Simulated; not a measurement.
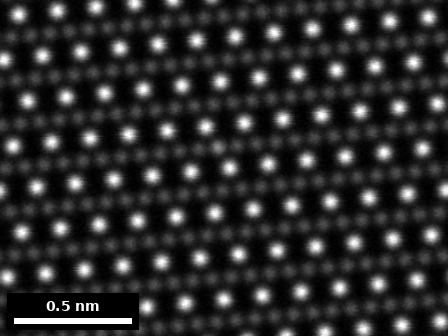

Z-contrast image of LaNi2 (Fd-3m, No. 227) along [210]. The image is simulated as a sum over atoms of Z^1.7, blurred by a 0.52 Å probe (no channelling). The probe carries 25 % of its weight in a tail 2.5 times as wide. Shot noise and a slight drift were added.

The sample is 3 repeats (49.6 Å) thick. One point defect was put into the perfect crystal, without relaxing the atoms around it. Brightness is counted from the darkest point of the image. Host structure: the geometry given to an electronic-structure calculation, possibly off equilibrium.

### Where is the defect (in Å from the left and the top edge), and what does its contrast suggest?

At about 9 Å from the left and 6 Å from the top. The column is brighter, which points to a heavier atom. The column holds 3 atoms (Ni) through the sample, and one Ni site holds La (an antisite), so its peak rises to about 185 % of that of its equals.

The calculation behind this (6 atoms in its input) took 8.3 s of wall time on 2 threads (processor not recorded). The program was a development build.
